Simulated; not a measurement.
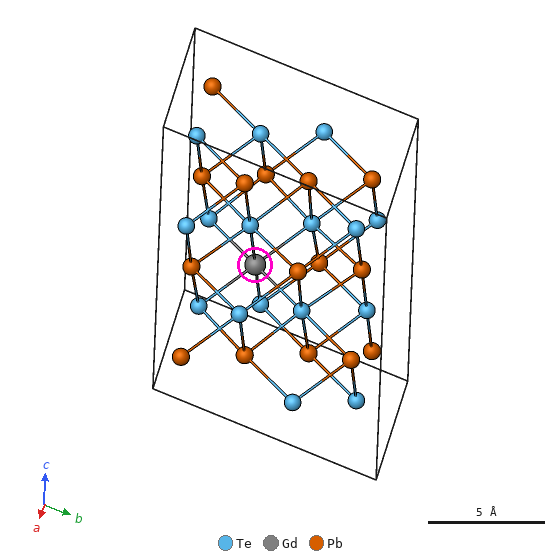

This ball-and-stick model is shown from a general direction. One supercell is framed, with atoms on its boundary repeated. The host is TePb, in a cell of 32 sites, and the cell is neutral. A ring marks the defect's site.

Question: Spot the defect.

Answer: Gadolinium on a lead site (a substitutional impurity). It is bonded to six Te in an octahedral arrangement at about 3.2 Å.

The atoms were relaxed in the host's cell with the program, DFT PBE+U, scalar-relativistic, plane waves, PAW.

Timing: the PBE+U relaxation behind this (32 atoms in its input) needed 2.4 min (wall time) on 8 threads of Arm Neoverse V1, with a peak memory of 5.4 GiB. The machine was shared, so the time is rough. The program was a development build.
